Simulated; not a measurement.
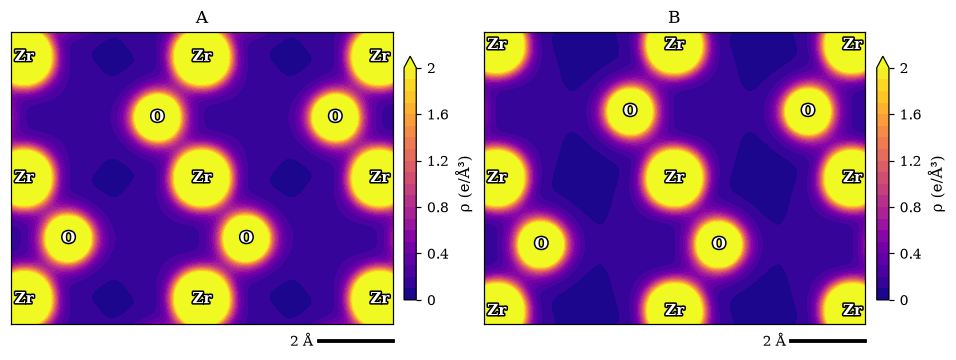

Zr₂O. The valence charge density (pseudo) of two cells that differ in size and shape, on the (101) plane of each (indices in the axes of the calculation cell), at one length scale and on one colour scale; one has 17.1 and the other 20.5 Å³ an atom.

Space group P4₂/nnm; a cell that goes back to a database of computed crystals (as listed there, or changed since), not necessarily the ambient phase.

All numbers below come from an electronic-structure code, DFT PBEsol, scalar-relativistic, plane waves, PAW.

In a PAW calculation such maps are meaningful between the atoms, not at the nuclei.

The larger cell:

```
Zr O
1.0
     4.80029    0.00000    0.00000
     0.00000    4.80029    0.00000
     0.00000    0.00000    5.34032
Zr O
4 2
Direct
  0.25000 0.25000 0.75000
  0.75000 0.25000 0.25000
  0.25000 0.75000 0.25000
  0.75000 0.75000 0.75000
  0.00000 0.00000 0.00000
  0.50000 0.50000 0.50000
```

The smaller cell: a = 4.800 Å, b = 4.800 Å, c = 4.440 Å, α = 90.00°, β = 90.00°, γ = 90.00°.

Which panel shows the smaller cell, and what does the compression change?

Panel A is the smaller cell, by 17 % in volume. From the larger cell to the smaller, the shortest Zr–O contact goes from 2.16 to 2.03 Å, and the density at its midpoint from 0.58 to 0.8 e/Å³; the pressure goes from −12 to 12 GPa.

Timing: of two timed runs behind this (PBEsol single point; inputs of 6 atoms), the shorter took 33 s of wall time and the longer 36 s, on one thread of Intel Xeon at 2.7 GHz. Launch command: `dft run input.yaml --threads 1 --pin off --max-ram 2560MiB --backend cpu --events-out ev --progress --plain --runs-dir out`. The hosts were shared, and the program was a development build.
